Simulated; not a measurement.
Geometry relaxation of Ir (part 2 of 2)

Continued. System: Ir (I4/mmm, 2 atoms in the cell). Method: DFT PBE, scalar-relativistic, plane waves, PAW, no spin polarisation; cutoff 420 eV, 18×18×14 k-mesh, Gaussian smearing of 0.1 eV. The structure derives from a Materials Project entry. It belongs to a series of runs on one base structure; here: biaxial strain in the a-b plane, c and atoms relaxed: -1.0 %.

Geometry of the input (Å; fractional positions):
```
1.9160  1.9160  0.0000
-1.9160  1.9160  0.0000
0.0000  0.0000  3.8939
Ir 0.0000  0.0000  0.0000
Ir 0.5000  0.5000  0.5000
```

Output, continued:
```
SCF iter   1: F=—  HF=-23870.613362 eV  |F-HF|=—  |Δ(HF+E_count)|=         —  Δρ=2.02e-6  dr2=5.23e-10  ethr=1.23e-12  ⟨swp⟩=3.0  Hψ=51448  notcnv=0
iter 2 did not close the SCF: its close was put off for the readings that it lacked (scf_convergence_deferred on its scf_iter line)
SCF iter   2: F=-23870.613362 eV  HF=-23870.613362 eV  |F-HF|=3.27e-11  |Δ(HF+E_count)|=   1.54e-7  Δρ=8.43e-7  dr2=4.81e-11  ethr=1.23e-12  ⟨swp⟩=2.0  Hψ=16771  notcnv=0
iter 3 did not close the SCF: its close was put off for the readings that it lacked (scf_convergence_deferred on its scf_iter line)
SCF iter   3: F=-23870.613362 eV  HF=-23870.613362 eV  |F-HF|=7.28e-12  |Δ(HF+E_count)|=  2.55e-11  Δρ=2.14e-7  dr2=2.81e-12  ethr=1.00e-12  ⟨swp⟩=1.0  Hψ=9240  notcnv=0
iter 4 did not close the SCF: its close was put off for the readings that it lacked (scf_convergence_deferred on its scf_iter line)
SCF iter   4: F=-23870.613362 eV  HF=-23870.613362 eV  |F-HF|=1.46e-11  |Δ(HF+E_count)|=  7.28e-12  Δρ=2.10e-8  dr2=2.48e-14  ethr=1.00e-12  ⟨swp⟩=1.0  Hψ=9240  notcnv=0
iter 5 did not close the SCF: its close was put off for the readings that it lacked (scf_convergence_deferred on its scf_iter line)
SCF iter   5: F=-23870.613362 eV  HF=-23870.613362 eV  |F-HF|=3.64e-12  |Δ(HF+E_count)|=  3.64e-12  Δρ=4.71e-9  dr2=1.78e-15  ethr=1.00e-12  ⟨swp⟩=1.0  Hψ=9240  notcnv=0
SCF iter   6: F=-23870.613362 eV  HF=-23870.613362 eV  |F-HF|=7.28e-12  |Δ(HF+E_count)|=  3.64e-12  Δρ=8.06e-10  dr2=7.51e-17  ethr=1.00e-12  ⟨swp⟩=2.0  Hψ=24177  notcnv=0
SCF 5 converged in 6 iterations: F = -23870.613362 eV  dr2 = 7.51e-17
relax step   5: F+E_penalty+E_count = -23870.61336178 eV  Δ(F+E_penalty+E_count) = -4.084e-7 eV  max|allowed force component| = 4.362e-30 eV/Å  Δτ_max = 0.0000 Å  P = +4.451 GPa  Ω = 28.642 Å³  energy of the carried Pulay correction = +3.747e-7 eV  fix = [a, b, gamma]  reactions: a +6.676, b +6.676 GPa  (6 SCF iters, accepted)
iter 1 solved again at ethr=5.05e-9 eV; its pass at ethr=3.10e-3 eV (dr2=1.72e-6 eV) is discarded
SCF iter   1: F=—  HF=-23870.613361 eV  |F-HF|=—  |Δ(HF+E_count)|=         —  Δρ=4.52e-7  dr2=1.74e-11  ethr=5.05e-9  ⟨swp⟩=3.8  Hψ=65231  notcnv=0
eigensolver tolerance schedule: the retry pair's looser diagonalisation over-reported the residual by 98593.55 of it (diagonalisation noise at 0.19 of the residual, at the tolerance the schedule requests for it); recorded, not acted on — ethr = c·dr2/N_el stays at c = 1.0e-1
SCF iter   2: F=—  HF=-23870.613361 eV  |F-HF|=—  |Δ(HF+E_count)|=   2.67e-7  Δρ=2.61e-7  dr2=1.07e-11  ethr=1.00e-12  ⟨swp⟩=2.7  Hψ=18854  notcnv=0
SCF iter   3: F=—  HF=-23870.613361 eV  |F-HF|=—  |Δ(HF+E_count)|=  3.64e-12  Δρ=1.59e-7  dr2=2.99e-12  ethr=1.00e-12  ⟨swp⟩=1.0  Hψ=9240  notcnv=0
iter 4 did not close the SCF: its close was put off for the readings that it lacked (scf_convergence_deferred on its scf_iter line)
SCF iter   4: F=-23870.613361 eV  HF=-23870.613361 eV  |F-HF|=3.64e-12  |Δ(HF+E_count)|=  7.28e-12  Δρ=5.11e-8  dr2=2.22e-13  ethr=1.00e-12  ⟨swp⟩=1.0  Hψ=9240  notcnv=0
iter 5 did not close the SCF: its close was put off for the readings that it lacked (scf_convergence_deferred on its scf_iter line)
SCF iter   5: F=-23870.613361 eV  HF=-23870.613361 eV  |F-HF|=7.28e-12  |Δ(HF+E_count)|=    0.00e0  Δρ=1.77e-8  dr2=3.25e-14  ethr=1.00e-12  ⟨swp⟩=1.0  Hψ=9240  notcnv=0
iter 6 did not close the SCF: its close was put off for the readings that it lacked (scf_convergence_deferred on its scf_iter line)
SCF iter   6: F=-23870.613361 eV  HF=-23870.613361 eV  |F-HF|=3.64e-12  |Δ(HF+E_count)|=  1.09e-11  Δρ=1.06e-8  dr2=1.09e-14  ethr=1.00e-12  ⟨swp⟩=1.0  Hψ=9240  notcnv=0
iter 7 did not close the SCF: its close was put off for the readings that it lacked (scf_convergence_deferred on its scf_iter line)
SCF iter   7: F=-23870.613361 eV  HF=-23870.613361 eV  |F-HF|=0.00e0  |Δ(HF+E_count)|=  3.64e-12  Δρ=5.23e-9  dr2=2.48e-15  ethr=1.00e-12  ⟨swp⟩=1.0  Hψ=9240  notcnv=0
SCF iter   8: F=-23870.613361 eV  HF=-23870.613361 eV  |F-HF|=3.64e-12  |Δ(HF+E_count)|=    0.00e0  Δρ=1.64e-9  dr2=2.43e-16  ethr=1.00e-12  ⟨swp⟩=1.3  Hψ=20434  notcnv=0
SCF 6 converged in 8 iterations: F = -23870.613361 eV  dr2 = 2.43e-16
relax step   6: F+E_penalty+E_count = -23870.61336133 eV  Δ(F+E_penalty+E_count) = +4.477e-7 eV  max|allowed force component| = 5.189e-30 eV/Å  Δτ_max = 0.0000 Å  P = +4.451 GPa  Ω = 28.642 Å³  fix = [a, b, gamma]  reactions: a +6.676, b +6.676 GPa  stress off target by 8.26e-5 GPa on what of the cell is left free  SCF on the basis re-selected at this cell (its energy is not comparable with the rows above)  (8 SCF iters)
```

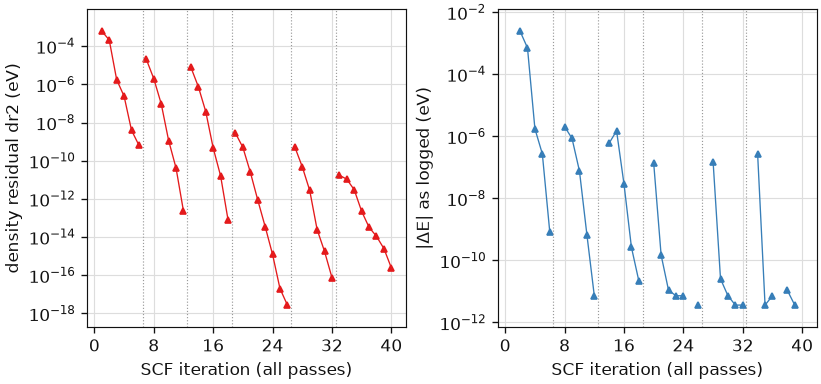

Figure 1. Convergence of the self-consistent field: density residual dr2 and size of the energy change against the SCF iteration. The dotted lines part the SCF passes of the relaxation: geometry steps, rejected trials and re-solves on a re-selected basis. The 6 passes take 6 to 8 iterations each, 40 in all.

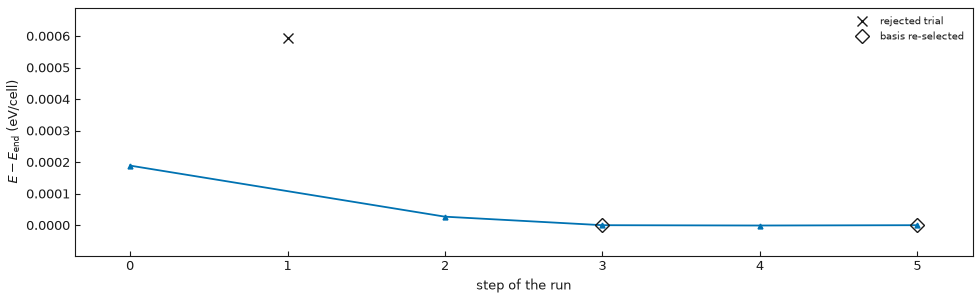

Figure 2. Progress of the relaxation, step by step (the first geometry is step 0 here and step 1 in the log). The atoms keep their places relative to the cell (all moves are under 0.005 Å). After 3 geometry steps the energy has fallen by 0.2 meV per cell of the calculation. All forces vanish by symmetry, so only the cell relaxes. Pressure: 5.13 GPa at the start and 4.45 GPa at the end. The line search rejected the trial step at point 1 (counted from 0) and went back. The energy change given includes the shifts at the re-selections in mid-walk, which come without any move. A last SCF at the same geometry on a re-selected plane-wave basis shifts the energy by +0.0 meV per cell of the calculation.

```
basis re-selected at this cell: Δ(F+E_penalty+E_count) = +4.477e-7 eV, ΔP = +0.000 GPa vs the last step (what re-selecting the basis moved, of the pressure what is left beyond the Pulay correction that the steps carried, after the strain that the cell walked since its last selection, with what the two solves' SCF thresholds leave and, on support functions, any second-order correction that the steps lacked; it is no measure of the basis error at this ecutwfc). This SCF's stress stands 8.26e-5 GPa from its target on what of the cell is left free (relax.cell.stress_tol is 1.50e-2 GPa) and its largest allowed force component is 5.19e-30 eV/Å (relax.f_tol is 8.00e-3 eV/Å): within both
SCF converged after 8 iterations
Free energy (F): -23870.613361 eV
Harris-Foulkes:  -23870.613361 eV  (|F-HF|=3.64e-12)
Internal energy: -23870.604504 eV  (E = F + TS)
E sigma→0 (E₀):  -23870.608933 eV
Entropy (-TS):   -0.008857 eV (-4.429 meV/atom)
Fermi energy:    25.437454 eV
--- Per-component energies (eV) ---
  E_band       = -176.290659
  E_kinetic    = 1245.966087
  E_local      = -2155.357480  (includes V_loc(G=0)·N_el)
  E_nonlocal   = 145.120265
  E_hartree    = 826.027168
  E_xc         = -536.099690
  E_vxc        = -600.422797  (∫ρ·V_xc dr)
  E_paw        = -18446.753186  (= ΣΔE_a)
  E_vpaw       = -463.651178  (= ΣTr[D̂ρ^β])
  E_aug_tail   = 0.000109  (compensation charges beyond the density's cutoff)
  E_ewald      = -4949.507777
  E_smearing   = -0.008857  (= −TS)
  E_closure    = 0.000000  (closes the sum)
  Σ components = -23870.613361   (vs F -23870.613361, Δ=0.00e0)
--- Forces (eV/Å), atoms counted from 1 ---
  atom   1  Ir     0.00000000     0.00000000     0.00000000
  atom   2  Ir     0.00000000     0.00000000     0.00000000
  max |Σ_I F_I| component: 8.52e-29 eV/Å
--- Stress (GPa, compression-positive) ---
        6.676413       0.000000       0.000000
       -0.000000       6.676413       0.000000
        0.000000       0.000000      -0.000083
  P = ⅓ Tr σ = 4.4509 GPa (44.509 kbar)
--- Band table (eV; the first three rows and the last of 440) ---
  k-point 0: bands = ["-67.4042", "-67.3248", "-24.6164", "-24.1598", "-24.1598", "-23.9094", "-23.8945", "-23.8945", "14.4376", "17.6327", "18.2264", "21.4599", "21.6968", "21.6968", "24.1014", "24.4110", "26.3088", "26.8624", "26.8788", "26.8788", "35.4790"]
  k-point 1: bands = ["-67.4032", "-67.3257", "-24.6081", "-24.1565", "-24.1565", "-23.9189", "-23.8979", "-23.8979", "14.5115", "17.6632", "18.2578", "21.4049", "21.7387", "21.7387", "24.0344", "24.4318", "26.2813", "26.5367", "26.7581", "26.7581", "35.9051"]
  k-point 2: bands = ["-67.4003", "-67.3287", "-24.5835", "-24.1468", "-24.1468", "-23.9468", "-23.9078", "-23.9078", "14.7306", "17.7477", "18.3512", "21.2460", "21.8640", "21.8640", "23.8410", "24.4935", "25.7239", "26.2007", "26.4238", "26.4238", "37.0204"]
  k-point 439: bands = ["-67.3194", "-67.3194", "-24.4087", "-24.4087", "-24.4087", "-24.4087", "-24.1876", "-24.1876", "19.2164", "19.2164", "20.6447", "20.6447", "20.6447", "20.6447", "23.6130", "23.6130", "27.0187", "27.0187", "33.6970", "33.6970", "34.3336"]
--- Relaxed structure (4 steps of the walk, 3 accepted, 2 SCFs on fresh bases) ---
  F+E_penalty+E_count = -23870.61336133 eV   max|allowed force component| = 5.189e-30 eV/Å   (the final SCF, on the basis selected at the relaxed cell)
  cell:  # Å, volume = 28.6421 Å³
    - [1.9159730469, 1.9159730469, 0.0]
    - [-1.9159730469, 1.9159730469, 0.0]
    - [0.0, 0.0, 3.9011782790076532]
  atoms:
    - { symbol: Ir, position: [0.0, 0.0, 0.0] }
    - { symbol: Ir, position: [0.5000000000000001, 0.5000000000000001, 0.5] }
```

Trajectory as extended XYZ (Å, eV, eV/Å), 6 frames, from step=1 to step=6:
```
2
Lattice="1.9160 1.9160 0.0000 -1.9160 1.9160 0.0000 0.0000 0.0000 3.8939" Properties=species:S:1:pos:R:3:forces:R:3 step=1 energy=-23870.61317 pressure_GPa=5.13
Ir    0.0000    0.0000    0.0000    0.0000   0.0000   0.0000
Ir    0.0000    1.9160    1.9469    0.0000   0.0000   0.0000
2
Lattice="1.9160 1.9160 0.0000 -1.9160 1.9160 0.0000 0.0000 0.0000 3.9134" Properties=species:S:1:pos:R:3:forces:R:3 step=2 energy=-23870.61277 pressure_GPa=3.34 accepted=F
Ir    0.0000    0.0000    0.0000    0.0000   0.0000   0.0000
Ir    0.0000    1.9160    1.9567    0.0000   0.0000   0.0000
2
Lattice="1.9160 1.9160 0.0000 -1.9160 1.9160 0.0000 0.0000 0.0000 3.9013" Properties=species:S:1:pos:R:3:forces:R:3 step=3 energy=-23870.61333 pressure_GPa=4.44
Ir    0.0000    0.0000    0.0000    0.0000   0.0000   0.0000
Ir    0.0000    1.9160    1.9506    0.0000   0.0000   0.0000
2
Lattice="1.9160 1.9160 0.0000 -1.9160 1.9160 0.0000 0.0000 0.0000 3.9013" Properties=species:S:1:pos:R:3:forces:R:3 step=4 energy=-23870.61336 pressure_GPa=4.44
Ir    0.0000    0.0000    0.0000    0.0000   0.0000   0.0000
Ir    0.0000    1.9160    1.9506    0.0000   0.0000   0.0000
2
Lattice="1.9160 1.9160 0.0000 -1.9160 1.9160 0.0000 0.0000 0.0000 3.9012" Properties=species:S:1:pos:R:3:forces:R:3 step=5 energy=-23870.61336 pressure_GPa=4.45
Ir    0.0000    0.0000    0.0000    0.0000   0.0000   0.0000
Ir    0.0000    1.9160    1.9506    0.0000   0.0000   0.0000
2
Lattice="1.9160 1.9160 0.0000 -1.9160 1.9160 0.0000 0.0000 0.0000 3.9012" Properties=species:S:1:pos:R:3:forces:R:3 step=6 energy=-23870.61336 pressure_GPa=4.45
Ir    0.0000    0.0000    0.0000    0.0000   0.0000   0.0000
Ir    0.0000    1.9160    1.9506    0.0000   0.0000   0.0000
```

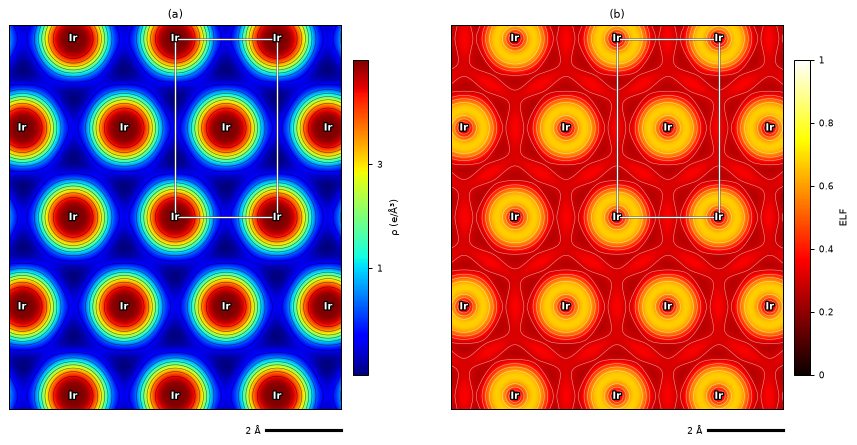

Figure 3. (a) valence charge density (pseudo); (b) ELF on the (101) plane of the conventional cell. Away from the nuclei the density in this plane falls to 0.32 e/Å³ at its lowest. The strong features right at Ir lie inside the PAW spheres (semicore, d or f shells) and say nothing about bonding. The plotted fields are those of the smooth pseudo-waves, so they aren't physical inside the PAW spheres.

Key numbers:

```csv
quantity,value
outcome,converged
space group (tolerance 0.01 Å),I4/mmm (139)
electrons treated,34
free energy,−23870.6134 eV
Fermi energy,25.437 eV
gap on the k-point mesh,none (metallic)
pressure,4.45 GPa
final volume,28.64 Å³
largest force (length of the vector) at the end,under 0.001 eV/Å
final cell,"a = 2.710 Å, b = 2.710 Å, c = 3.901 Å, α = 90.00°, β = 90.00°, γ = 90.00°"
wall time,57 s
peak memory,0.55 GiB
```

Notes:

Spin–orbit coupling is left out, which matters for Ir.

Hardware: one thread of AMD EPYC 7R43 (Zen 3). The host was shared with other jobs. The program was a development build.
